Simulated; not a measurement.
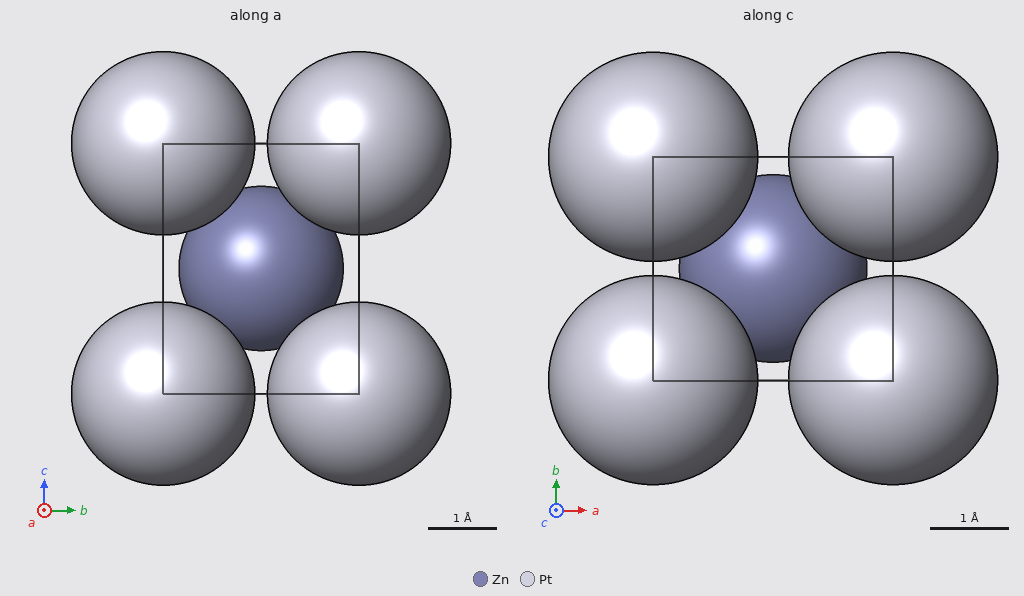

Drawn in the space-filling manner and seen along the a axis and along the c axis. The wireframe shows the conventional unit cell.

ZnPt, space group P2/m (No. 10), a = 3.10 Å, b = 2.88 Å, c = 3.69 Å, α = 90.00°, β = 92.59°, γ = 90.00°.

Level of theory and settings: DFT PBEsol, scalar-relativistic, plane waves, PAW, a basis cut at 420 eV, k-points about 0.18 Å⁻¹ apart, Gaussian smearing of 0.1 eV, no spin polarisation.

> Classify it as metallic or gapped, with the value.

A metal: bands cross the Fermi level.

> How far is the cell from zero pressure?

The computed pressure is -21.2 GPa (stretched: it would shrink). The stress isn't hydrostatic: its largest component is 25.3 GPa in size.

Origin of the cell: a structure as deposited in the Crystallography Open Database. The cell was then strained or its atoms displaced on purpose. The program was used for an electronic-structure calculation on it.

At this level of theory the cell isn't at rest (stretched, at -21 GPa), so its distances can differ from those at equilibrium, the more so the softer the solid.

Run time: the PBEsol single point behind this (2 atoms in its input) took 35 s on one thread (processor not recorded). The command was `dft run input.yaml --threads 1 --pin off --max-ram 1331MiB --backend cpu --events-out ev --progress --plain --runs-dir out`. The program was a development build.
